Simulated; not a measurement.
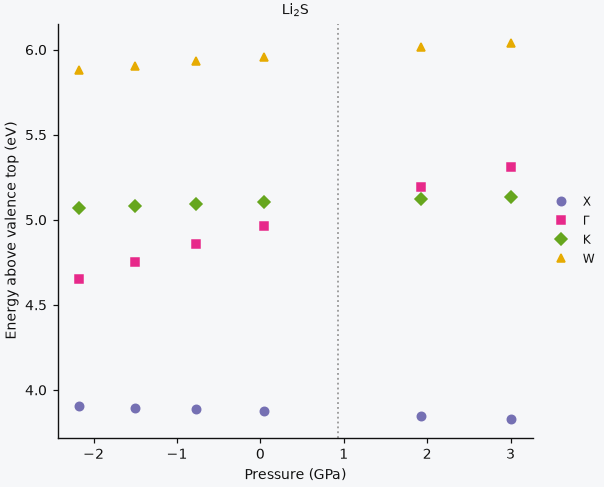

Lowest conduction level at each named k point, counted from the valence-band top at Γ. One run is left out (dotted line).

System: antifluorite-type Li₂S, space group Fm-3m (No. 225), 3 atoms in the primitive cell. The cell is scaled uniformly. Level of theory: r2SCAN, all-electron LAPW, no spin polarisation, no spin-orbit coupling, 8×8×8 k mesh.

| pressure | X (eV) | Γ (eV) | K (eV) | W (eV) | volume (Å³/atom) |
| --- | --- | --- | --- | --- | --- |
| −2.2 GPa | 3.91 | 4.65 | 5.07 | 5.88 | 16.26 |
| −1.5 GPa | 3.90 | 4.75 | 5.08 | 5.91 | 15.96 |
| −0.8 GPa | 3.89 | 4.86 | 5.09 | 5.93 | 15.65 |
| 0.0 GPa | 3.88 | 4.96 | 5.11 | 5.96 | 15.34 |
| 1.9 GPa | 3.85 | 5.19 | 5.12 | 6.01 | 14.73 |
| 3.0 GPa | 3.83 | 5.31 | 5.13 | 6.04 | 14.42 |

Estimate the values at 0.9 GPa.

Answer. Fits through the other points give 3.86 eV at X (a straight line), 5.08 eV at Γ (a parabola), 5.11 eV at K (a straight line) and 5.98 eV at W (a straight line). The run itself gives 3.86, 5.08, 5.12 and 5.99 eV, within 0.01 eV of the estimates.

LDA, GGA and most meta-GGA functionals understate gaps.

Time and hardware: 7 timed runs behind this (r2SCAN single point; inputs of 3 atoms) took 1.4 to 1.7 s of wall time each (median 1.5 s), on 2 threads of AMD EPYC 7R13 (Zen 3). Launch command: `dft run input.yaml --threads 2 --pin off --max-ram 6144MiB --backend cpu --events-out ev --progress --plain --runs-dir out`. The hosts were shared with other jobs. The program was a development build.
